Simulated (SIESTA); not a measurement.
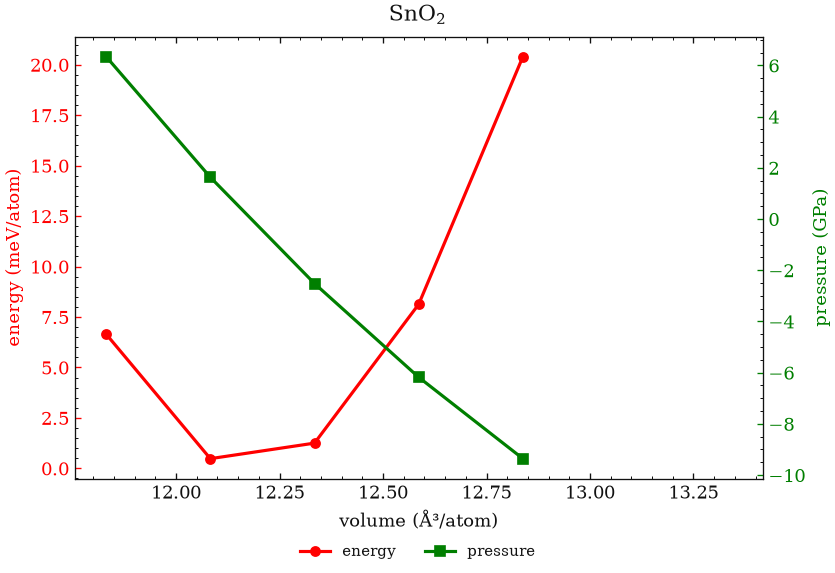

The plot gives the computed energy and pressure against volume for SnO₂, space group Pnnm (No. 58).

Cell as given: a = 4.788 Å, b = 4.867 Å, c = 3.241 Å, α = 90.00°, β = 90.00°, γ = 90.00°; 6 atoms.

How it was computed, with SIESTA 5.4.2: DFT in numerical atomic orbitals with pseudopotentials, no spin polarisation; energies at scaled volumes of the given cell, shape and fractions fixed, counted from the fit's minimum, third-order Birch-Murnaghan fit. Level: LDA.

```csv
setting,value
k mesh,4×4×6
occupations,Fermi–Dirac
smearing width,0.05 eV
potentials,"PseudoDojo 0.4 standard, converted to PSML, two zetas on semicore shells"
program settings,"basis DZP, mesh cutoff 800 Ry"
```

The points at volume 13.09 Å³/atom and 13.34 Å³/atom are left out of the plot. What values does the calculation give there?

```json
{"volume (Å³/atom)": "13.09", "energy (meV/atom)": "37.36", "pressure (GPa)": "-12.15"}
{"volume (Å³/atom)": "13.34", "energy (meV/atom)": "58.47", "pressure (GPa)": "-14.64"}
```

Limits of the calculation: mulliken charges of long orbitals; the atomic fractions, and in a volume scan the shape, are frozen while scaling, which makes layered, chain and framework solids too stiff.

The LDA equation of state behind this (6 atoms in its input) took 15 min on one thread of Arm Neoverse V2. The host was shared with other jobs.
